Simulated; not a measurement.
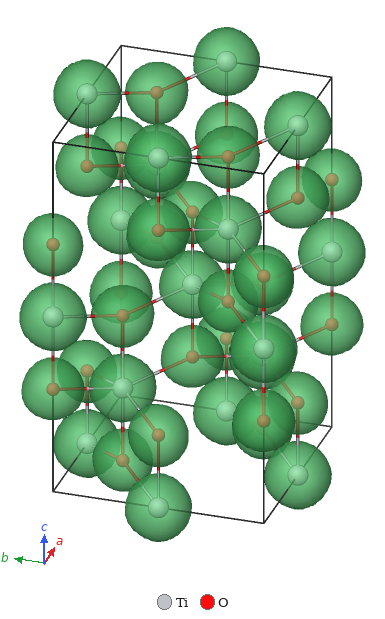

Figure 1: TiO$_{2}$. Isosurface of the valence charge density (pseudo) at 1 e/Å³ (green), seen at an oblique angle. Sticks mark near contacts.

Space group Fddd (the run itself found C2/c); a cell that goes back to a database of computed crystals (as listed there, or changed since), not necessarily the ambient phase; started from the database structure prototype, which need not be the ambient phase; changed on purpose from its base cell (uniaxial y strain +0.9%); computed pressure about 3 GPa in this cell; computed without spin polarisation.

Theory: DFT, PBE, plane waves, PAW.

In a PAW calculation such maps are meaningful between the atoms, not at the nuclei.

Input file:

```
crystal:
  lattice:
    - [2.6712058821, -2.6953222408, -0.0199768312]
    - [2.6712058821, 2.6953222408, -0.0199768312]
    - [-2.6352899207, 0.0, 4.8119333394]
  atoms:
    - { symbol: Ti, position: [0.1250075053, 0.8749924947, 0.25] }
    - { symbol: Ti, position: [0.8749924947, 0.1250075053, 0.75] }
    - { symbol: O, position: [0.3322533902, 0.0822599383, 0.6645088197] }
    - { symbol: O, position: [0.6677466098, 0.9177400617, 0.3354911803] }
    - { symbol: O, position: [0.9177400617, 0.6677466098, 0.8354911803] }
    - { symbol: O, position: [0.0822599383, 0.3322533902, 0.1645088197] }
kpoints:
  mp_grid: { grid: [8, 8, 8] }
  band_path:
    path:
      - [0.0, 0.0, 0.0]
      - [0.5, 0.4999999749, -0.4999852153]
      - [0.5, 0.4999999749, -0.2499852153]
      - [0.5, -2.51e-08, 7.3986e-06]
      - [0.0, 0.0, 0.4999999999]
      - [0.422316477, -2.12e-08, 0.2888480106]
      - [0.577683523, -2.9e-08, -0.2888332133]
      - [0.577683523, 0.422316448, -0.4999852133]
      - [0.422316477, 0.4223164558, 0.0776960106]
      - [0.0, 0.0, 0.3]
      - [0.432292, -0.432292, 0.0]
    npoints: 1
hamiltonian:
  xc: pbe
scf:
  occupations: { method: fermi_dirac, width: 0.02 }
  n_extra_bands: 5
output:
  forces: true
  stress: true
  eigenvalues: true
  write_density: true
  write_potential: true
  elf: true
  volumetric_format: npy
```

Command:

```sh
dft run input.yaml --threads 4 --pin off --max-ram 4608MiB --backend cpu --events-out ev --progress --plain --runs-dir out
```

Below, planes, directions and counts refer to the conventional cell (a = 5.34 Å, b = 5.39 Å, c = 9.58 Å, α = 90.00°, β = 90.00°, γ = 90.00°).

Question: How is the density connected at this value?

Answer: At this value the density breaks into separate islands; it holds about 70 % of the electrons treated as valence (semicore included). It bridges none of the near contacts. It is pinched off along the shortest Ti–O (1.94 Å) and Ti–O (1.99 Å) contacts. On the grid the lowest density along these lines, outside the cores, is 0.72 e/Å³ (Ti–O, 1.94 Å) and 0.67 e/Å³ (Ti–O, 1.99 Å).

Question: Metal or insulator at this level of theory?

Answer: It is gapped, with a Kohn–Sham gap of 2.1 eV at the computed k-points (the band edges may lie off the mesh, which would make the gap smaller).

Run time: the PBE single point behind this (6 atoms in its input) took 6.1 s (wall time) on 4 threads of Arm Neoverse V2, with a peak memory of 0.51 GiB. The host was shared, and the program was a development build.
